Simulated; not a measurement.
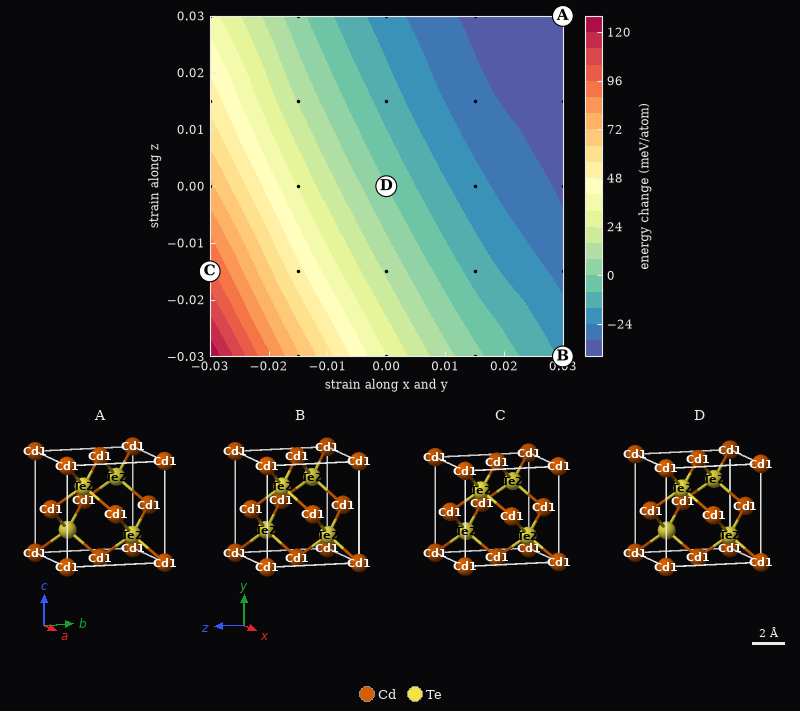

Crystalline CdTe (F-43m): the cell is strained equally along x and y and separately along z, with the atoms kept at their fractional coordinates. x, y and z are the Cartesian axes of the input. The map is interpolated between the computed points (dots). The lettered frames are marked on it. Style: ball-and-stick. Shown: the conventional cell (4 times the calculation's cell), slightly off an axis. Lengths and directions refer to the drawn axes.

The calculation used an electronic-structure code, DFT PBE, scalar-relativistic, plane waves, PAW. Settings: plane-wave cutoff 420 eV; k-point mesh 8 × 8 × 8; occupations gaussian; smearing width 0.05 eV; no spin polarisation. Energies (free energies at the smearing named) are counted from the cell as listed in its source, which wasn't relaxed.

### Where is the lowest point of the map, and what else does it tell?

In pairs of (strain along x and y; strain along z): the lowest computed point lies at (0.030, 0.030) (−39.8 meV/atom), the highest at (−0.030, −0.030) (126.1 meV/atom). It lies on the edge of the grid, so the true minimum may be outside the range scanned. The pressure runs from 0.3 GPa at (0.030, 0.030) to 10.3 GPa at (−0.030, −0.030). The frames lie at A (0.030, 0.030): −39.8 meV/atom, B (0.030, −0.030): −17.5 meV/atom, C (−0.030, −0.015): 98.1 meV/atom, D (0.000, 0.000): 0.0 meV/atom.

Time and hardware: 25 of the runs behind this (PBE single point; inputs of 2 atoms) took 1.6 to 5.8 s of wall time each (median 4.3 s), on 1 to 2 threads of Arm Neoverse V2 or Intel Xeon Platinum 8488C (Sapphire Rapids). Launch command of the longest: `dft run input.yaml --threads 1 --pin off --max-ram 2560MiB --backend cpu --events-out ev --progress --plain --runs-dir out`. The hosts were shared, and the program was a development build.
